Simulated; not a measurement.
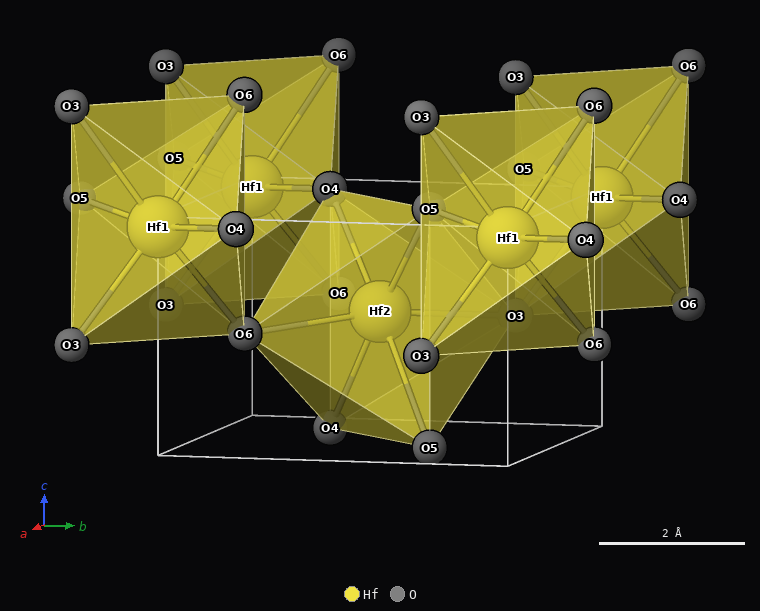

The structure (polyhedral view of the cell of the calculation, seen slightly off an axis; polyhedra are completed across the faces of the cell; atoms are numbered from 1 in the order of the input). An atom can appear more than once, as a periodic image.

**HfO2: a changed input and its effect**

System: HfO2 (6 atoms in the cell).
Method of the first run: DFT PBE, scalar-relativistic, plane waves, PAW, PAW set soft_1, no spin polarisation.

The structure derives from a Materials Project entry. Text and figures count atoms from 1; the logs count them from 0 in places.

**Input, the first run**
```yaml
crystal:
  lattice:
    - [5.0032454367, 0.0, 0.0]
    - [0.0, 5.0032454367, 0.0]
    - [0.0, 0.0, 3.318836856]
  atoms:
    - { symbol: Hf, position: [0.0, 0.0, -0.041786477] }
    - { symbol: Hf, position: [0.5, 0.5, 0.541786477] }
    - { symbol: O, position: [0.1948161092, 0.8051838908, 0.4865900157] }
    - { symbol: O, position: [0.3051838908, 0.3051838908, 0.0134099843] }
    - { symbol: O, position: [0.6948161092, 0.6948161092, 0.0134099843] }
    - { symbol: O, position: [0.8051838908, 0.1948161092, 0.4865900157] }
basis:
  ecutwfc: 520.0
kpoints:
  mp_grid: { grid: [6, 6, 8] }
hamiltonian:
  xc: pbe
  pseudopotentials: { kind: paw, paw: { folder: soft_1 } }
scf:
  occupations: { method: gaussian, width: 0.05 }
output:
  forces: true
  stress: true
  eigenvalues: true
```

Launched with:
```bash
dft run input.yaml --threads 2 --pin off --max-ram 4096MiB --backend cpu --events-out ev --progress --plain --runs-dir out
```

Hardware: 2 threads of Arm Neoverse N1, 98 GiB of memory available, shared host.

**Output, shortened to warnings, some set-up lines, iterations and results (the first run)**
```
Basis set: ecut = 520 eV, 2249 PW (Γ), exchange–correlation on 80×80×50 points (8 copies of the dense FFT grid, shifted against one another)
Symmetry: 8 space group operations
k-points: 50 of 288 (time reversal used)
Initial density: superposition of atomic densities (chi_scale 0.1, normalization cell, long waves kept (reshape's long-wave potential 0.00 eV rms))
[...]
SCF iter   1: F=—  HF=-33725.786543 eV  |F-HF|=—  |Δ(HF+E_count)|=         —  Δρ=8.18e-2  dr2=4.36e0  ethr=3.10e-3  ⟨swp⟩=5.7  Hψ=7429  notcnv=0
SCF iter   2: F=—  HF=-33724.833397 eV  |F-HF|=—  |Δ(HF+E_count)|=   9.53e-1  Δρ=3.80e-2  dr2=1.08e0  ethr=3.10e-3  ⟨swp⟩=2.4  Hψ=4864  notcnv=0  defer=92
SCF iter   3: F=—  HF=-33724.593785 eV  |F-HF|=—  |Δ(HF+E_count)|=   2.40e-1  Δρ=2.12e-2  dr2=3.11e-1  ethr=1.43e-3  ⟨swp⟩=2.0  Hψ=3989  notcnv=0  defer=42
SCF iter   4: F=—  HF=-33724.548377 eV  |F-HF|=—  |Δ(HF+E_count)|=   4.54e-2  Δρ=7.07e-3  dr2=2.61e-2  ethr=4.09e-4  ⟨swp⟩=2.8  Hψ=4578  notcnv=0  defer=42
SCF iter   5: F=—  HF=-33724.570071 eV  |F-HF|=—  |Δ(HF+E_count)|=   2.17e-2  Δρ=3.58e-3  dr2=1.02e-2  ethr=3.43e-5  ⟨swp⟩=2.0  Hψ=4018  notcnv=0  defer=47
SCF iter   6: F=—  HF=-33724.565723 eV  |F-HF|=—  |Δ(HF+E_count)|=   4.35e-3  Δρ=7.13e-4  dr2=3.83e-4  ethr=1.34e-5  ⟨swp⟩=2.0  Hψ=4153  notcnv=0  defer=47
SCF iter   7: F=—  HF=-33724.566609 eV  |F-HF|=—  |Δ(HF+E_count)|=   8.86e-4  Δρ=4.49e-4  dr2=1.42e-4  ethr=5.04e-7  ⟨swp⟩=2.0  Hψ=4095  notcnv=0  defer=47
SCF iter   8: F=—  HF=-33724.566672 eV  |F-HF|=—  |Δ(HF+E_count)|=   6.30e-5  Δρ=7.78e-5  dr2=5.59e-6  ethr=1.87e-7  ⟨swp⟩=2.0  Hψ=4093  notcnv=0  defer=47
SCF iter   9: F=—  HF=-33724.566701 eV  |F-HF|=—  |Δ(HF+E_count)|=   2.94e-5  Δρ=1.55e-5  dr2=2.23e-7  ethr=7.36e-9  ⟨swp⟩=2.1  Hψ=4039  notcnv=0  defer=47
SCF iter  10: F=-33724.566702 eV  HF=-33724.566702 eV  |F-HF|=1.04e-8  |Δ(HF+E_count)|=   2.53e-7  Δρ=3.02e-6  dr2=7.43e-9  ethr=1.32e-10  ⟨swp⟩=10.8  Hψ=10496  notcnv=0
SCF 1 converged in 10 iterations: F = -33724.566702 eV  dr2 = 7.43e-9
SCF converged after 10 iterations
Free energy (F): -33724.566702 eV
Harris-Foulkes:  -33724.566702 eV  (|F-HF|=1.04e-8)
Internal energy: -33724.566702 eV  (E = F + TS)
E sigma→0 (E₀):  -33724.566702 eV
Fermi energy:    11.745279 eV
--- Per-component energies (eV) ---
  E_band       = -336.058860
  E_kinetic    = 1468.430721
  E_local      = -16055.559394  (includes V_loc(G=0)·N_el)
  E_nonlocal   = 336.602877
  E_hartree    = 7538.830013
  E_xc         = -814.274209
  E_vxc        = -868.063166  (∫ρ·V_xc dr)
  E_paw        = -16048.091370  (= ΣΔE_a)
  E_vpaw       = -295.132307  (= ΣTr[D̂ρ^β])
  E_aug_tail   = 0.000989  (compensation charges beyond the density's cutoff)
  E_ewald      = -10150.506327
  E_smearing   = -0.000000  (= −TS)
  E_closure    = 0.000000  (closes the sum)
  Σ components = -33724.566702   (vs F -33724.566702, Δ=0.00e0)
--- Forces (eV/Å), atoms counted from 1 ---
  atom   1  Hf     0.00000000     0.00000000     0.43917327
  atom   2  Hf     0.00000000     0.00000000    -0.43917327
  atom   3  O     -0.06732846     0.06732846     0.26231199
  atom   4  O      0.06732846     0.06732846    -0.26231199
  atom   5  O     -0.06732846    -0.06732846    -0.26231199
  atom   6  O      0.06732846    -0.06732846     0.26231199
  max |Σ_I F_I| component: 4.16e-17 eV/Å
--- Stress (GPa, compression-positive) ---
      -11.933912       0.000000       0.000000
        0.000000     -11.933912      -0.000000
        0.000000      -0.000000     -15.075295
  P = ⅓ Tr σ = -12.9810 GPa (-129.810 kbar)
```

The input of the second run differs as follows (lines with − go, lines with + come):
```diff
-    - [5.0032454367, 0.0, 0.0]
-    - [0.0, 5.0032454367, 0.0]
-    - [0.0, 0.0, 3.318836856]
+    - [4.8812150602, 0.0, 0.0]
+    - [0.0, 4.8812150602, 0.0]
+    - [0.0, 0.0, 3.2378896156]
```

What does this change do to the results?

With the same functional and potentials, the second run lies 40.8 meV per atom lower. The gap on the mesh goes from 3.72 to 4.01 eV. The pressure goes from −12.98 to 0.66 GPa. The largest force goes from 0.439 to 0.791 eV/Å. The volume per atom goes from 13.85 to 12.86 Å³. The cell is scaled evenly with the atoms at fixed fractional positions, so −ΔP/Δ ln V estimates the bulk modulus midway between the two volumes: about 180 GPa. The number of SCF iterations is the same. The plane waves at Γ go from 2249 to 2065.

**Output, shortened to warnings, some set-up lines, iterations and results (the second run)**
```
Basis set: ecut = 520 eV, 2065 PW (Γ), exchange–correlation on 80×80×50 points (8 copies of the dense FFT grid, shifted against one another)
Symmetry: 8 space group operations
k-points: 50 of 288 (time reversal used)
Initial density: superposition of atomic densities (chi_scale 0.1, normalization cell, long waves kept (reshape's long-wave potential 0.00 eV rms))
[...]
SCF iter   1: F=—  HF=-33726.158473 eV  |F-HF|=—  |Δ(HF+E_count)|=         —  Δρ=8.34e-2  dr2=4.43e0  ethr=3.10e-3  ⟨swp⟩=5.4  Hψ=7420  notcnv=0
SCF iter   2: F=—  HF=-33725.152139 eV  |F-HF|=—  |Δ(HF+E_count)|=    1.01e0  Δρ=4.03e-2  dr2=1.17e0  ethr=3.10e-3  ⟨swp⟩=2.3  Hψ=4844  notcnv=0  defer=93
SCF iter   3: F=—  HF=-33724.913269 eV  |F-HF|=—  |Δ(HF+E_count)|=   2.39e-1  Δρ=2.23e-2  dr2=3.29e-1  ethr=1.55e-3  ⟨swp⟩=2.0  Hψ=4003  notcnv=0  defer=43
SCF iter   4: F=—  HF=-33724.789326 eV  |F-HF|=—  |Δ(HF+E_count)|=   1.24e-1  Δρ=7.68e-3  dr2=3.04e-2  ethr=4.33e-4  ⟨swp⟩=2.9  Hψ=4674  notcnv=0  defer=43
SCF iter   5: F=—  HF=-33724.814092 eV  |F-HF|=—  |Δ(HF+E_count)|=   2.48e-2  Δρ=4.13e-3  dr2=1.13e-2  ethr=4.00e-5  ⟨swp⟩=2.0  Hψ=4102  notcnv=0  defer=60
SCF iter   6: F=—  HF=-33724.810325 eV  |F-HF|=—  |Δ(HF+E_count)|=   3.77e-3  Δρ=8.55e-4  dr2=4.35e-4  ethr=1.49e-5  ⟨swp⟩=2.0  Hψ=4137  notcnv=0  defer=10
SCF iter   7: F=—  HF=-33724.811424 eV  |F-HF|=—  |Δ(HF+E_count)|=   1.10e-3  Δρ=5.20e-4  dr2=1.62e-4  ethr=5.73e-7  ⟨swp⟩=2.0  Hψ=4107  notcnv=0  defer=10
SCF iter   8: F=—  HF=-33724.811514 eV  |F-HF|=—  |Δ(HF+E_count)|=   9.00e-5  Δρ=7.05e-5  dr2=4.21e-6  ethr=2.13e-7  ⟨swp⟩=2.0  Hψ=4058  notcnv=0  defer=10
SCF iter   9: F=—  HF=-33724.811538 eV  |F-HF|=—  |Δ(HF+E_count)|=   2.49e-5  Δρ=1.67e-5  dr2=2.29e-7  ethr=5.54e-9  ⟨swp⟩=2.0  Hψ=4066  notcnv=0  defer=10
SCF iter  10: F=-33724.811539 eV  HF=-33724.811539 eV  |F-HF|=9.22e-9  |Δ(HF+E_count)|=   2.69e-7  Δρ=3.31e-6  dr2=7.35e-9  ethr=1.32e-10  ⟨swp⟩=7.5  Hψ=10170  notcnv=0
SCF 1 converged in 10 iterations: F = -33724.811539 eV  dr2 = 7.35e-9
SCF converged after 10 iterations
Free energy (F): -33724.811539 eV
Harris-Foulkes:  -33724.811539 eV  (|F-HF|=9.22e-9)
Internal energy: -33724.811539 eV  (E = F + TS)
E sigma→0 (E₀):  -33724.811539 eV
Fermi energy:    12.972189 eV
--- Per-component energies (eV) ---
  E_band       = -237.210850
  E_kinetic    = 1480.821195
  E_local      = -15659.559135  (includes V_loc(G=0)·N_el)
  E_nonlocal   = 339.293897
  E_hartree    = 7389.007419
  E_xc         = -817.700645
  E_vxc        = -872.658255  (∫ρ·V_xc dr)
  E_paw        = -16052.406276  (= ΣΔE_a)
  E_vpaw       = -303.126177  (= ΣTr[D̂ρ^β])
  E_aug_tail   = 0.000990  (compensation charges beyond the density's cutoff)
  E_ewald      = -10404.268985
  E_smearing   = -0.000000  (= −TS)
  E_closure    = -0.000000  (closes the sum)
  Σ components = -33724.811539   (vs F -33724.811539, Δ=0.00e0)
--- Forces (eV/Å), atoms counted from 1 ---
  atom   1  Hf    -0.00000000     0.00000000     0.79074165
  atom   2  Hf     0.00000000     0.00000000    -0.79074165
  atom   3  O      0.13584803    -0.13584803     0.00913083
  atom   4  O     -0.13584803    -0.13584803    -0.00913083
  atom   5  O      0.13584803     0.13584803    -0.00913083
  atom   6  O     -0.13584803     0.13584803     0.00913083
  max |Σ_I F_I| component: 1.14e-16 eV/Å
--- Stress (GPa, compression-positive) ---
        0.362390       0.000000       0.000000
        0.000000       0.362390      -0.000000
        0.000000      -0.000000       1.263080
  P = ⅓ Tr σ = 0.6626 GPa (6.626 kbar)
```

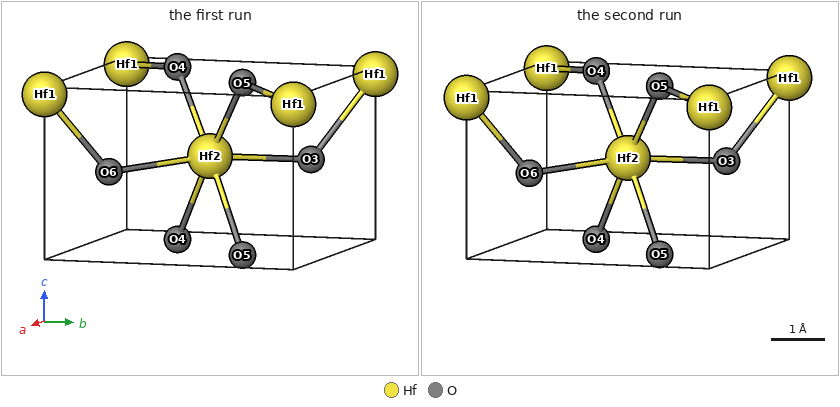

The two input geometries at one scale (ball-and-stick view of the cell of the calculation, seen slightly off an axis). The atoms keep their places relative to the cell (all moves are under 0.005 Å). The volume changes by −7.1 %, with a = b 5.003 → 4.881 Å (−2.4 %), c 3.319 → 3.238 Å (−2.4 %). Among the contacts that change: Hf1–O3 2.231 → 2.176 Å, Hf1–O4 2.167 → 2.114 Å.

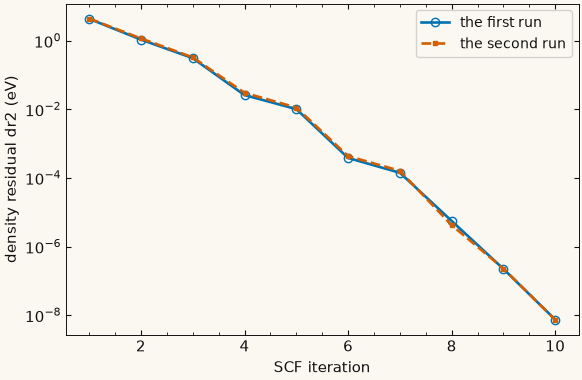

Convergence of the two runs: density residual dr2 against the SCF iteration. The first run takes 10 iterations in all, and the second run takes 10.

**The two runs side by side**

| quantity | the first run | the second run |
| --- | --- | --- |
| outcome | converged | converged |
| free energy per atom (eV) | −5620.7611 | −5620.8019 |
| gap on the mesh (eV) | 3.72 | 4.01 |
| pressure (GPa) | −12.98 | 0.66 |
| volume per atom (Å³) | 13.85 | 12.86 |
| largest force (eV/Å) | 0.439 | 0.791 |
| SCF iterations | 10 | 10 |
| irreducible k-points | 50 | 50 |
| plane waves at Γ | 2249 | 2065 |
| wall time (shared host) | 28 s | 26 s |

For both runs: Spin–orbit coupling is left out, which matters for Hf. For the first run: The cell is under a tension of 13.0 GPa at this level, so it is not at its volume of zero pressure.
